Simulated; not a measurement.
Consider Zn$_{2}$SeS.

The calculation's input:

```
crystal:
  lattice:
    - [1.9054951469, 1.1512659176, 6.3149894909]
    - [-2.010019135, 1.1735002334, 6.3430440692]
    - [-0.0660130235, -4.2551095925, 12.5883553047]
  atoms:
    - { symbol: Zn, position: [0.0153371181, -0.009792109, 0.0060495215] }
    - { symbol: Zn, position: [0.5279629589, 0.4762814005, 0.2368412859] }
    - { symbol: Se, position: [0.6310387304, 0.644499689, 0.3050146471] }
    - { symbol: S, position: [0.1114956705, 0.1215176103, 0.0680653677] }
    - { symbol: Zn, position: [0.032365473, 0.0159024723, 0.4831552185] }
    - { symbol: Zn, position: [0.4973629125, 0.5164788337, 0.7369964848] }
    - { symbol: Se, position: [0.6021442577, 0.6498308454, 0.811252595] }
    - { symbol: S, position: [0.1076780402, 0.1027116885, 0.5814811351] }
kpoints:
  mp_grid: { grid: [6, 6, 4] }
hamiltonian:
  xc: pbesol
scf:
  occupations: { method: fermi_dirac, width: 0.05 }
relax:
  f_tol: 0.01
  cell: {}
  max_steps: 120
output:
  write_density: true
  write_potential: true
  elf: true
  volumetric_format: npy
```

Launched as:

```sh
dft run input.yaml --threads 2 --pin off --max-ram 2211MiB --backend cpu --events-out ev --progress --plain --runs-dir out
```

The fields are those of the relaxed geometry.

Space group R3m (the run itself found P1); a cell that goes back to a database of computed crystals (as listed there, or changed since), not necessarily the ambient phase; started from the database structure prototype, which need not be the ambient phase; changed on purpose from its base cell (shaken).

These are results of DFT, PBEsol, plane waves, PAW, not measurements.

Q: What can the converged valence pseudo-density and electron localisation function tell about the bonding?

A: Zn–S (2.32 Å): ρ at the midpoint is about 0.53 e/Å³; the ELF peaks at about 0.90 in the valence shell of S, 0.8 Å from its nucleus, and is about 0.55 at the midpoint.
Zn–Se (2.41 Å): ρ is about 0.5 e/Å³ halfway; the ELF is about 0.60 at the midpoint.

Q: Metal or insulator at this level of theory?

A: It is gapped, with a Kohn–Sham gap of 1.4 eV at the computed k-points (the band edges may lie off the mesh, which would make the gap smaller).

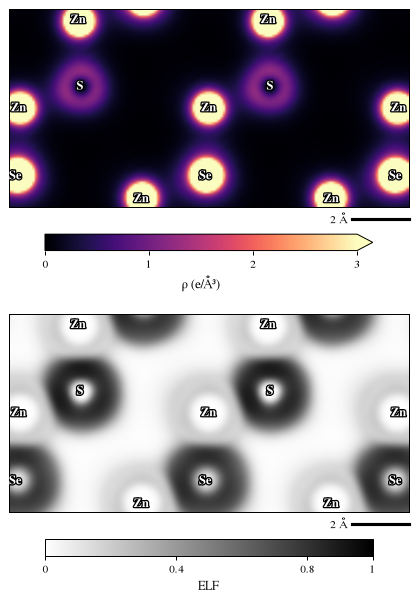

Computed valence pseudo-density and electron localisation function on the (11̄0) plane of the calculation cell, in this order. 

Time and hardware: the PBEsol relaxation behind this (8 atoms in its input) needed 4.8 min of wall time on 2 threads of Arm Neoverse V1, with a peak memory of 0.78 GiB. The host was shared, so the time is rough. The program was a development build.
